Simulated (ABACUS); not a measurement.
**Run report: NiI2, band-structure run (part 2 of 2)**

The same run, continued: NiI2 (R-3m, 3 atoms in the cell); Kohn-Sham DFT of a periodic cell, PBE, unnamed-code NC PBE, spin-polarised (ABACUS 3.10.1); cutoff 1401.39 eV, fermi-dirac of 0.05 eV, collinear spins. The structure derives from an entry of the Crystallography Open Database. It belongs to a series of runs on one base structure; here: bands on the converged density.

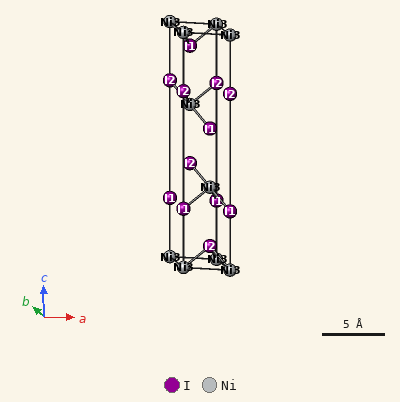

Fig. 1: The structure (ball-and-stick view of the cell 3 times as large as that of the calculation, set on its symmetry axes, seen slightly off an axis; atoms are numbered from 1 in the order of the input).

**Log, continued**
```
          total magnetism (Bohr mag/cell) = -1.97250
       absolute magnetism (Bohr mag/cell) = 2.04820
                        nelec for spin up = 15.0138
                      nelec for spin down = 16.9862

 Density error is 0.00000000000
                          Error Threshold = 1.00000000000e-07
----------------------------------------------------------
     Energy           Rydberg                 eV
----------------------------------------------------------
 E_KohnSham     -392.4282290519      -5339.2599711551
 E_KS(sigma->0) -392.4279702244      -5339.2564496264
 E_Harris       -392.4282290519      -5339.2599711551
 E_band         -34.9342199952       -475.3044471200
 E_one_elec     -358.9483666595      -4883.7430743619
 E_Hartree      191.0641703638       2599.5614005909
 E_xc           -59.5634489762       -810.4022986087
 E_Ewald        -164.9800661251      -2244.6689557181
 E_entropy(-TS) -0.0005176550        -0.0070430574
 E_descf        0.0000000000         0.0000000000
 E_exx          0.0000000000         0.0000000000
 E_Fermi        0.4929566094         6.7070187547
----------------------------------------------------------

 charge density convergence is achieved
 final etot is -5339.2599712 eV
 EFERMI = 6.7070187547 eV

 STATE ENERGY(eV) AND OCCUPATIONS    NSPIN == 2
SPIN UP :
 1/24 kpoint (Cartesian) = 0.0000 0.0000 0.0000 (10173 pws)
       1       -95.9374      0.0106383
       2       -56.3052      0.0106383
       3       -56.2631      0.0106383
       4       -56.2631      0.0106383
       5       -6.88907      0.0106383
       6       -5.88671      0.0106383
       7        1.41070      0.0106383
       8        4.40000      0.0106383
       9        4.40000      0.0106383
      10        5.35022      0.0106383
      11        5.36627      0.0106383
      12        5.36627      0.0106383
      13        5.99999      0.0106383
      14        6.18646      0.0106380
      15        6.18646      0.0106380
      16        7.51182    1.08753e-09
      17        7.51182    1.08753e-09
      18        10.2562    1.58118e-33
      19        11.2184    6.93677e-42
      20        13.1188    2.16389e-58
      21        13.1188    2.16389e-58
      22        14.9726    1.71062e-74
      23        15.4114    2.64113e-78
      24        15.4114    2.64113e-78
      25        15.8227    7.06028e-82
      26        16.9297        0.00000
      27        18.3130        0.00000

 2/24 kpoint (Cartesian) = 0.0072258 -0.011270 -0.0068793 (10179 pws)
       1       -95.9374      0.0106383
       2       -56.3052      0.0106383
       3       -56.2631      0.0106383
       4       -56.2631      0.0106383
       5       -6.86929      0.0106383
       6       -5.87667      0.0106383
       7        1.43928      0.0106383
       8        4.34854      0.0106383
       9        4.40054      0.0106383
      10        5.30919      0.0106383
      11        5.33914      0.0106383
      12        5.35435      0.0106383
      13        5.96894      0.0106383
      14        6.07535      0.0106383
      15        6.17986      0.0106380
      16        7.44022    4.55346e-09
      17        7.49261    1.59690e-09
      18        10.4028    8.43481e-35
      19        11.3745    3.06209e-43
      20        12.9692    4.30481e-57
      21        13.1907    5.13734e-59
      22        14.9995    9.97571e-75
      23        15.1959    1.96543e-76
      24        15.4622    9.56011e-79
      25        16.0353    1.00608e-83
      26        17.2531        0.00000
      27        17.5609        0.00000

 3/24 kpoint (Cartesian) = 0.014452 -0.022539 -0.013759 (10185 pws)
       1       -95.9374      0.0106383
       2       -56.3052      0.0106383
       3       -56.2632      0.0106383
       4       -56.2631      0.0106383
       5       -6.81076      0.0106383
       6       -5.84750      0.0106383
       7        1.52401      0.0106383
       8        4.19971      0.0106383
       9        4.40140      0.0106383
      10        5.09977      0.0106383
      11        5.26522      0.0106383
      12        5.34305      0.0106383
      13        5.79258      0.0106383
      14        5.94424      0.0106383
      15        6.15547      0.0106381
      16        7.29101    9.00379e-08
      17        7.44259    4.34329e-09
      18        10.7553    7.31208e-38
      19        11.7221    2.92690e-46
      20        12.7265    5.52458e-55
      21        13.3924    9.08087e-61
      22        14.6758    6.47613e-72
      23        15.2304    9.86008e-77
      24        15.6062    5.35937e-80
      25        16.3213    3.29784e-86
      26        16.8286        0.00000
      27        17.8015        0.00000

 4/24 kpoint (Cartesian) = 0.021677 -0.033809 -0.020638 (10197 pws)
       1       -95.9374      0.0106383
       2       -56.3052      0.0106383
       3       -56.2632      0.0106383
       4       -56.2632      0.0106383
       5       -6.71597      0.0106383
       6       -5.80205      0.0106383
       7        1.66144      0.0106383
       8        3.96569      0.0106383
       9        4.40026      0.0106383
      10        4.66721      0.0106383
      11        5.16245      0.0106383
      12        5.32602      0.0106383
      13        5.59288      0.0106383
      14        5.84163      0.0106383
      15        6.10507      0.0106382
      16        7.17480    9.19850e-07
      17        7.37933    1.53909e-08
      18        11.0832    1.03689e-40
      19        11.9167    5.96653e-48
      20        12.8589    3.91461e-56
      21        13.6836    2.68486e-63
      22        14.2610    2.59448e-68
      23        15.3733    5.65375e-78
      24        15.8220    7.15813e-82
      25        15.8349    5.53200e-82
      26        16.7722        0.00000
      27        17.8133        0.00000

 5/24 kpoint (Cartesian) = 0.028903 -0.045078 -0.027517 (10203 pws)
       1       -95.9374      0.0106383
       2       -56.3052      0.0106383
       3       -56.2633      0.0106383
       4       -56.2632      0.0106383
       5       -6.58925      0.0106383
       6       -5.74524      0.0106383
       7        1.84412      0.0106383
       8        3.65819      0.0106383
       9        4.13680      0.0106383
      10        4.39302      0.0106383
      11        5.05177      0.0106383
      12        5.27726      0.0106383
      13        5.38908      0.0106383
      14        5.77736      0.0106383
      15        6.02629      0.0106383
      16        7.12562    2.45958e-06
      17        7.31968    5.07396e-08
      18        11.0683    1.39627e-40
      19        12.0834    2.12883e-49
      20        13.3078    4.93342e-60
      21        13.9563    1.14925e-65
      22        13.9998    4.81932e-66
      23        14.9764    1.58318e-74
      24        16.0211    1.33535e-83
      25        16.0910    3.29885e-84
      26        16.4307    3.69654e-87
      27        17.8958        0.00000

 6/24 kpoint (Cartesian) = 0.036129 -0.056348 -0.034397 (10210 pws)
       1       -95.9374      0.0106383
       2       -56.3051      0.0106383
       3       -56.2634      0.0106383
       4       -56.2632      0.0106383
       5       -6.43702      0.0106383
       6       -5.68419      0.0106383
       7        2.05425      0.0106383
       8        3.29122      0.0106383
       9        3.63881      0.0106383
      10        4.37448      0.0106383
      11        4.95266      0.0106383
      12        5.06183      0.0106383
      13        5.32099      0.0106383
      14        5.74674      0.0106383
      15        5.92628      0.0106383
      16        7.11249    3.19802e-06
      17        7.27248    1.30411e-07
      18        10.8252    1.80455e-38
      19        12.2523    7.26067e-51
      20        13.4266    4.58503e-61
      21        13.8725    6.14701e-65
      22        14.2643    2.42791e-68
      23        14.8489    2.02825e-73
      24        16.0009    2.00087e-83
      25        16.4172    4.84767e-87
      26        16.5977    1.31151e-88
      27        17.9123        0.00000

[... levels at 42 further k points ...]

 --------------------------------------------
 !FINAL_ETOT_IS -5339.259971155147 eV
 --------------------------------------------

 Output bands in file: OUT.NiI2/BANDS_1.dat

 Output bands in file: OUT.NiI2/BANDS_2.dat
```

**Standard output**
```
ABACUS v3.10.1

               Atomic-orbital Based Ab-initio Computation at UStc

%%%%%%%%%%%%%%%%%%%%%%%%%%%%%%%%%%%%%%%%%%%%%%%%%%%%%%%%%%%%%%%%%%%%%%%%%%%%%%%%%%%%%%%%%%%%%%%%%%%%%%%%%
 Warning: the number of valence electrons in pseudopotential > 10 for Ni: [Ar] 3d8 4s2
 Pseudopotentials with additional electrons can yield (more) accurate outcomes, but may be less efficient.
 If you're confident that your chosen pseudopotential is appropriate, you can safely ignore this warning.
%%%%%%%%%%%%%%%%%%%%%%%%%%%%%%%%%%%%%%%%%%%%%%%%%%%%%%%%%%%%%%%%%%%%%%%%%%%%%%%%%%%%%%%%%%%%%%%%%%%%%%%%%

 UNIFORM GRID DIM        : 90 * 90 * 90
 UNIFORM GRID DIM(BIG)   : 90 * 90 * 90
 ---------------------------------------------------------
 ---------------------------------------------------------
 SPIN    KPOINTS         PROCESSORS  THREADS
 2       188             4           4
 ---------------------------------------------------------
 Use plane wave basis
 ---------------------------------------------------------
 ELEMENT NATOM       XC
 I       2
 Ni      1
 ---------------------------------------------------------
 Initial plane wave basis and FFT box
 ---------------------------------------------------------
 -------------------------------------------
 NONSELF-CONSISTENT :
 -------------------------------------------
 START CHARGE      : file
 ITER      TMAG       AMAG        ETOT/eV          EDIFF/eV         DRHO
 DA1     -1.97e+00   2.05e+00  -5.33925997e+03   0.00000000e+00   0.0000e+00
```

The run was set up as follows.

**Input**
```
INPUT_PARAMETERS
suffix              NiI2
calculation         nscf
basis_type          pw
pseudo_dir          ./
symmetry            -1
dft_functional      pbe
ecutwfc             103.0
pseudo_rcut         10
nspin               2
nbands              27
ks_solver           dav
smearing_method     fd
smearing_sigma      0.00367493
scf_thr             1e-08
scf_nmax            100
mixing_type         broyden
mixing_beta         0.4
init_chg            file
pw_diag_thr         1e-07
out_band            1
kpar                4
```

**File STRU**
```
ATOMIC_SPECIES
I 126.9045 I.upf
Ni 58.6934 Ni.upf

LATTICE_CONSTANT
1.8897261246

LATTICE_VECTORS
6.9196736300 0.0000000000 0.0000000000
5.8251376140 3.7349236838 0.0000000000
5.8251376140 1.7070825153 3.3219759496

ATOMIC_POSITIONS
Direct

I
0.0
2
0.7500000000 0.7500000000 0.7500000000 1 1 1 mag 0
0.2500000000 0.2500000000 0.2500000000 1 1 1 mag 0

Ni
0.0
1
0.0000000000 0.0000000000 0.0000000000 1 1 1 mag 1
```

**File KPT**
```
K_POINTS
13
Line
0.00000000 0.00000000 0.00000000 10 // G
0.50000000 0.00000000 0.00000000 10 // L
0.50000000 0.18631375 -0.18631375 1 // B1
0.81368625 0.50000000 0.18631375 10 // B
0.50000000 0.50000000 0.50000000 10 // Z
0.00000000 0.00000000 0.00000000 10 // G
0.34315688 0.00000000 -0.34315688 1 // X
0.65684312 0.34315688 0.00000000 10 // Q
0.50000000 0.50000000 0.00000000 10 // F
0.65684312 0.65684312 0.18631375 10 // P1
0.50000000 0.50000000 0.50000000 1 // Z
0.50000000 0.00000000 0.00000000 10 // L
0.81368625 0.34315688 0.34315688 1 // P
```

Run as:
```bash
OMP_NUM_THREADS=1 mpirun -np 4 abacus > log
```

**Summary**

| quantity | value |
| --- | --- |
| outcome | converged |
| space group (tolerance 0.01 Å) | R-3m (166) |
| electrons treated | 32 |
| Fermi energy of the self-consistent step | 6.657 eV |
| net moment of the cell | −1.97 μB |
| integrated absolute moment | 2.05 μB |
| hardware | 4 threads of Intel Xeon @ 2.90GHz (Ice Lake), 16 GiB of memory available, shared host |
